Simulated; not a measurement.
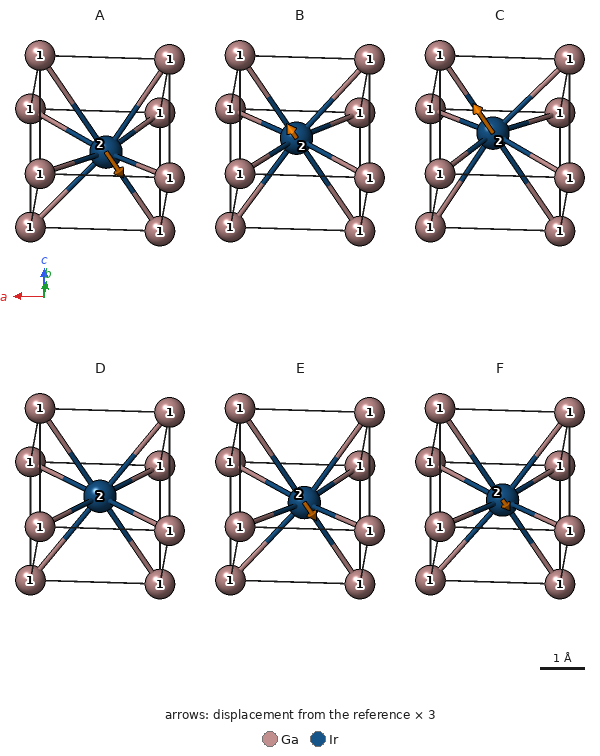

Crystalline GaIr (Pm-3m): the whole Ir sublattice is shifted rigidly, towards the nearest copy of atom 1 (Ga) at 2.602 Å, all else fixed. A ball-and-stick model of the cell of the calculation, seen from a free direction. Orange arrows: displacements from the reference.

Method: DFT PBEsol, scalar-relativistic, plane waves, PAW. Set-up: plane-wave cutoff 420 eV; k-point mesh 16 × 16 × 16; occupations gaussian; smearing width 0.15 eV; no spin polarisation. Energies (free energies at the smearing named) are counted from the cell as listed in its source, which wasn't relaxed.

Q: Rank the frames from lowest to highest energy.

A: Lowest first: D (the displacement 0.00 Å, 0 meV/cell), F (the displacement 0.1125 Å, 43 meV/cell), B (the displacement −0.15 Å, 77 meV/cell), E (the displacement 0.1875 Å, 124 meV/cell), A (the displacement 0.2625 Å, 259 meV/cell), C (the displacement −0.30 Å, 353 meV/cell). Over the whole scan: the lowest computed point lies at the displacement 0.00 Å (0 meV/cell). At the ends of the scan the energy is 353 meV/cell (−0.30 Å) and 353 meV/cell (0.30 Å). The curvature at zero is about 6.6 eV/Å² per cell. The well is symmetric. At the highest point the shortest interatomic distance is 2.30 Å, against 2.60 Å in the reference. The distortion takes the space group from Pm-3m to R3m.

Time and hardware: 9 of the runs behind this (PBEsol single point; inputs of 2 atoms) took 3.8 to 16 s of wall time each (median 15 s), on one thread of Arm Neoverse V2. Launch command: `dft run input.yaml --threads 1 --pin off --max-ram 2560MiB --backend cpu --events-out ev --progress --plain --runs-dir out`. The hosts were shared with other jobs. The program was a development build.
